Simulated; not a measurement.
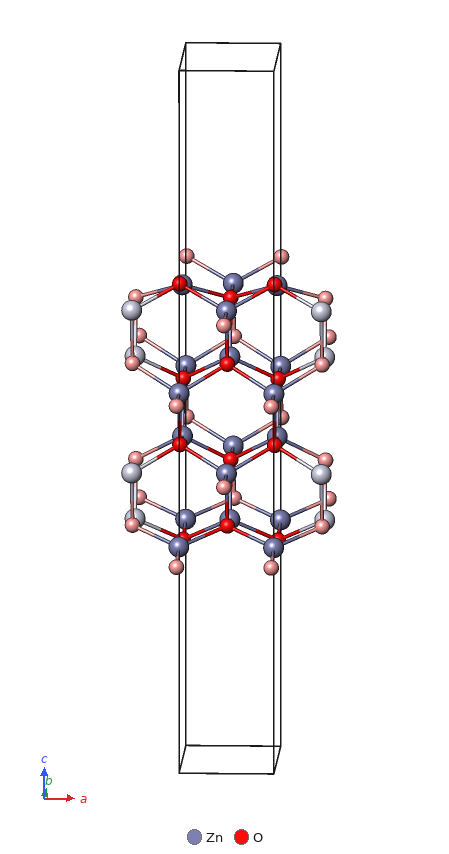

Ball-and-stick representation of a periodic structure, projected from the side at a slight tilt. Thin lines show the simulation cell, with boundary atoms drawn in all their periodic places. The first bonded neighbours in the surrounding cells are also shown, in fainter colours.

ZnO, a = 3.23 Å, b = 5.21 Å, c = 24.32 Å, α = 90.00°, β = 90.00°, γ = 90.00°.

Computational set-up: DFT PBEsol, scalar-relativistic, plane waves, PAW, an energy cutoff of 420 eV, 8×5×1 k-mesh, Gaussian smearing of 0.05 eV, no spin polarisation.

Question: What is the band gap, if any?

Answer: A semiconductor at this level, with a gap of 0.87 eV on the k-mesh (the true edges may lie between mesh points, so the gap can be somewhat smaller).

The structure comes from a structure based on an entry of the Crystallography Open Database, from which, or from its relaxed cell, a slab was cut. The atoms were relaxed in a fixed cell with DFT PBEsol, scalar-relativistic, plane waves, PAW.

The PBEsol relaxation behind this (16 atoms in its input) took 4.9 min on 2 threads of Arm Neoverse V1, with a peak memory of 0.97 GiB. The command was `dft run input.yaml --threads 2 --pin off --max-ram 5120MiB --backend cpu --events-out ev --progress --plain --runs-dir out`. The host was shared with other jobs. The program was a development build.
